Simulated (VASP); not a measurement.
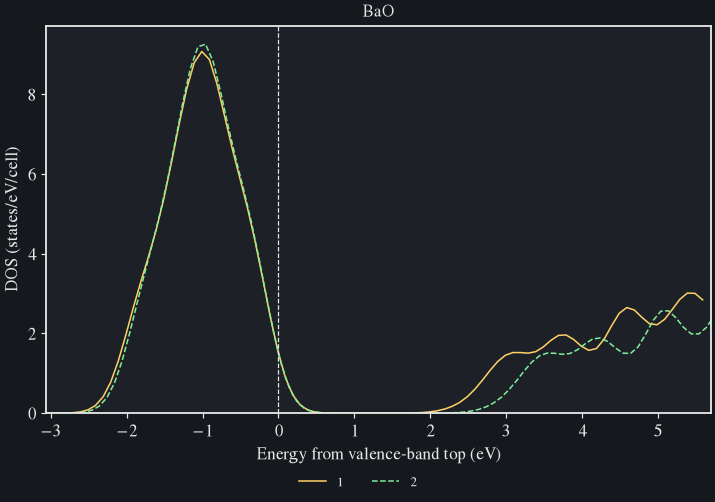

Total densities of states of NiAs-type BaO, space group P6_3/mmc, 4 atoms in the cell (a = 3.783 Å, c = 6.583 Å (hexagonal axes)), by two methods on the same cell. The DOS curves are built from the levels of the k mesh with Gaussians 0.55 eV wide, which also blur the band edges; ripples of that width can come from the mesh. Each is counted from its own valence-band top.

Question: Which curve is which? The methods: r2SCAN, PBEsol.

Answer: 1 is PBEsol; 2 is r2SCAN. PBEsol gives a gap of 2.29 eV and r2SCAN gives a gap of 2.76 eV.

Settings. PBEsol: VASP PAW PBE potentials, release 64 (Ba_sv, O), no spin polarisation, no spin-orbit coupling, 9×9×4 k mesh, 520 eV cutoff, Gaussian smearing of 0.02 eV (VASP 6.6.1). r2SCAN: VASP PAW PBE potentials, release 64 (Ba_sv, O), no spin polarisation, no spin-orbit coupling, 9×9×4 k mesh, 520 eV cutoff, Gaussian smearing of 0.02 eV (VASP 6.6.1).

Gaps are the smallest over all k points computed. The PAW data sets were made with another functional. Spin-orbit coupling is left out, which matters for Ba. LDA, GGA and most meta-GGA functionals understate gaps. The usual form of BaO is rocksalt. The cell was derived from a database entry in an earlier step, so it needn't be the measured one.

Wall time of the runs with 4 atoms in the input: PBEsol band structure, 2.9 min; r2SCAN band structure, 12 min. They ran on one MPI rank of Intel Xeon Platinum 8259CL (Skylake/Cascade Lake). Launch command: `mpirun -np 1 vasp_std > vasp.out`. This isn't a like-for-like benchmark. The hosts were shared with other jobs.
